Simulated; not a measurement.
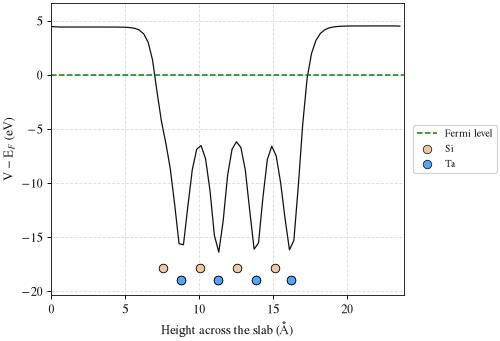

Plane-averaged electrostatic potential energy of an electron across the slab; circles at the bottom mark the heights of the atoms. System: a (001) slab cut from Ta$_{2}$Si (I4/mcm), ended by Ta above and Si below, 24 atoms in the cell. DFT PBE, scalar-relativistic, plane waves, PAW, no spin polarisation, 6×6×1 k mesh, 420 eV cutoff.

The work function is 4.52 eV at the right face and 4.42 eV at the left. The vacuum levels differ by 0.10 eV, so the slab carries a dipole along its normal. The outermost atoms are 8.7 Å apart, which leaves 15.2 Å of vacuum in a cell 23.9 Å high.

Spin-orbit coupling is left out, which matters for Ta.

Cost: the PBE single point behind this took 4.5 min (wall time) on 8 threads of Intel Xeon at 2.5 GHz (Skylake/Cascade Lake). Shared host; development build.
